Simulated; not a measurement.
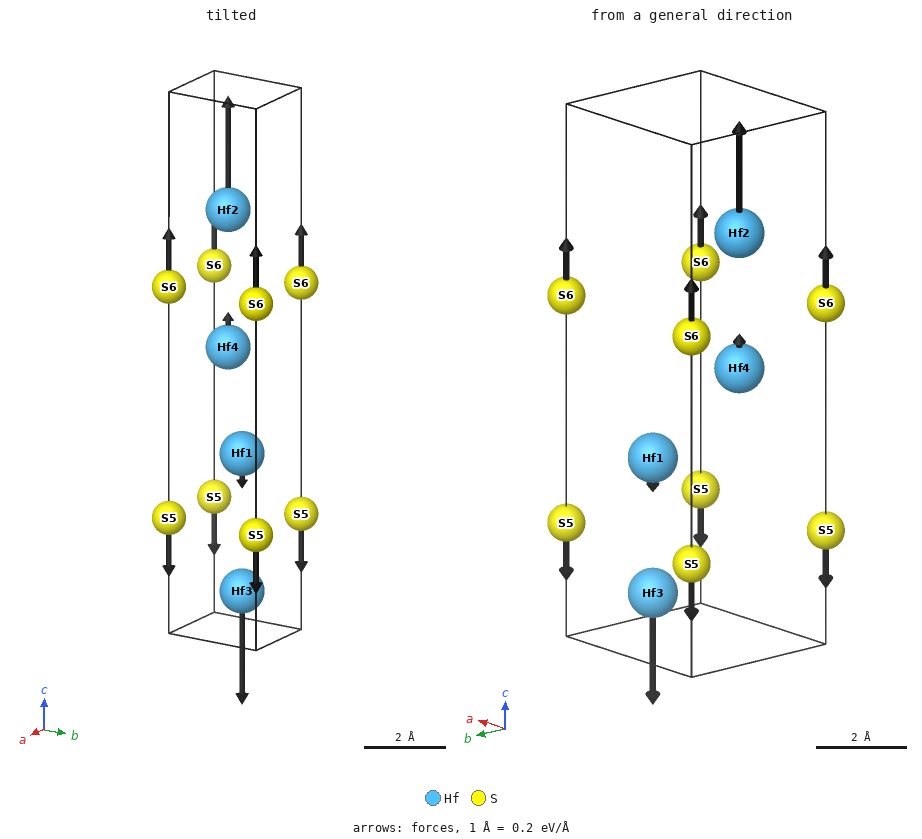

Drawn in the spheres-only manner and seen slightly off an axis and from a general direction. Thin lines show the simulation cell, with boundary atoms drawn in all their periodic places. The arrows are the computed forces on the atoms.

System: Hf$_{2}$S. Theory: DFT PBEsol, scalar-relativistic, plane waves, PAW. Numerical settings: plane-wave cutoff 420 eV, a 16×16×4 grid in reciprocal space, Gaussian smearing of 0.15 eV, no spin polarisation.

Is the structure at rest?

No. The atoms still feel forces of up to about 0.47 eV/Å, far above a usual threshold of 0.01 to 0.03 eV/Å.

Where does the largest force act?

Hf2 and Hf3, about 0.47 eV/Å.

Starting structure: a structure listed in the Materials Project. The crystal was then opened or pressed together across a cut. It went into a calculation with the program.

Timing: the PBEsol single point behind this (6 atoms in its input) took 13 s of wall time on 2 threads of Intel Xeon 6975P-C (Granite Rapids), with a peak memory of 0.96 GiB. The host was shared, so the time is rough. The program was a development build.
